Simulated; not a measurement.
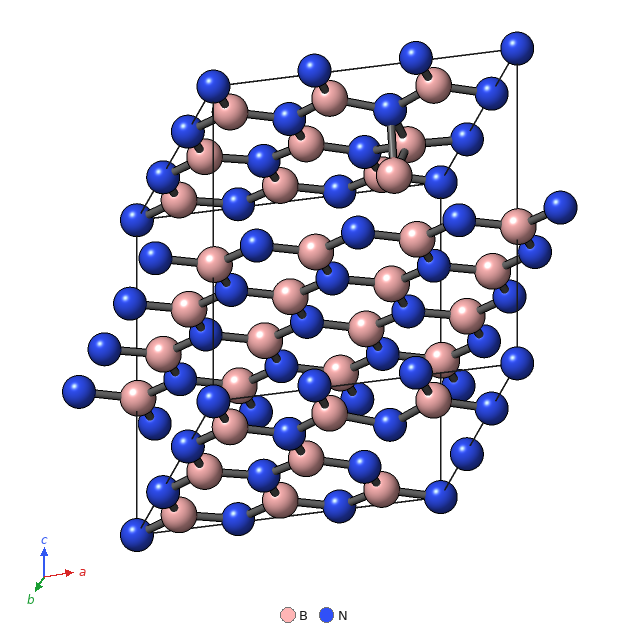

Drawn in the ball-and-stick manner and seen from a general direction. The simulation cell is outlined; an atom on or near a face, edge or corner is repeated at each equivalent position. A few atoms beyond the faces are included. Cell: a = 7.537 Å, b = 7.537 Å, c = 8.343 Å, α = 90.00°, β = 90.00°, γ = 120.00°.

In words:

- The stoichiometry is B19N18.
- Apart from translations it has no symmetry (space group P1).
- Counting shared atoms by their share gives 19 B, 18 N, or 37 atoms.
- The contacts within bonding distance build BN and B10N9 layers parallel to (001).

Its origin is a structure listed in the Materials Project, repeated into a supercell with a point defect put in. The atoms were relaxed in a fixed cell with DFT PBE, scalar-relativistic, plane waves, PAW.

Cost: a run of the PBE relaxation behind this (37 atoms in its input) took 5.2 min (wall time) on 4 threads of Intel Xeon 6975P-C (Granite Rapids), with a peak memory of 1.8 GiB. The host was shared, so the time is rough. The program was a development build.
